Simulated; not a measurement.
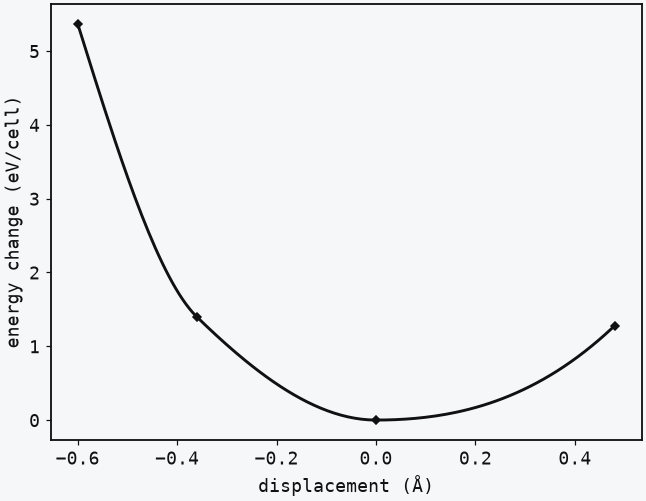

The picture above shows the energy change against displacement for MoP₄, space group C2/c (No. 15).

The given structure:
```xyz
10
Lattice="2.6469 -5.5572 0.0048 2.6469 5.5572 0.0048 -2.0342 0.0000 5.4080" Properties=species:S:1:pos:R:3 pbc="T T T"
Mo    2.1383   -4.9131    1.3568
Mo    1.1212    4.9131    4.0608
P     0.0874    1.0628    3.6910
P     2.1551    1.0628    4.4307
P     3.1722   -1.0628    1.7267
P     1.1045   -1.0628    0.9869
P     1.0803    2.4476    1.0305
P     3.1964    2.4476    1.6832
P     2.1793   -2.4476    4.3872
P     0.0632   -2.4476    3.7345
```

Method: one atom of a crystal moved along a line, all else fixed, by plane-wave density functional theory with PAW datasets, free energies less that of the undisturbed cell, pressure positive in compression; scalar-relativistic. Level: PBEsol, no spin polarisation.

wave cutoff 420 eV; k mesh 10×10×8; occupations Gaussian; smearing width 0.15 eV; k shift (0, 0, 0) (mesh steps); start relaxed; moved atom 7; direction (−0.3143, −0.4383, 0.8421) (Cartesian unit vector).

From this curve and the settings, what does the calculation give for the force along the direction (sum over moved atoms) and pressure at the same points?

The force along the direction (sum over moved atoms) falls from 26.0 eV/Å at displacement −0.60 Å to −4.6 eV/Å at 0.48 Å, and changes sign near 0.00 Å. The pressure goes from 12.3 GPa at displacement −0.60 Å to 1.4 GPa at 0.48 Å, not monotonically, with a low of 0.0 GPa at 0.00 Å.

| displacement (Å) | force along the direction (sum over moved atoms) (eV/Å) | pressure (GPa) |
| --- | --- | --- |
| −0.60 | 26.0 | 12.3 |
| −0.36 | 9.4 | 4.0 |
| 0.00 | 0.0 | 0.0 |
| 0.48 | −4.6 | 1.4 |

Time and hardware: 4 of the runs behind this (PBEsol single point; inputs of 10 atoms) took 31 to 61 s of wall time each, on 2 threads of Intel Xeon 6975P-C (Granite Rapids) or Intel Xeon Platinum 8488C (Sapphire Rapids). Launch command: `dft run input.yaml --threads 2 --pin off --max-ram 5120MiB --backend cpu --events-out ev --progress --plain --runs-dir out`. The hosts were shared, and the program was a development build.
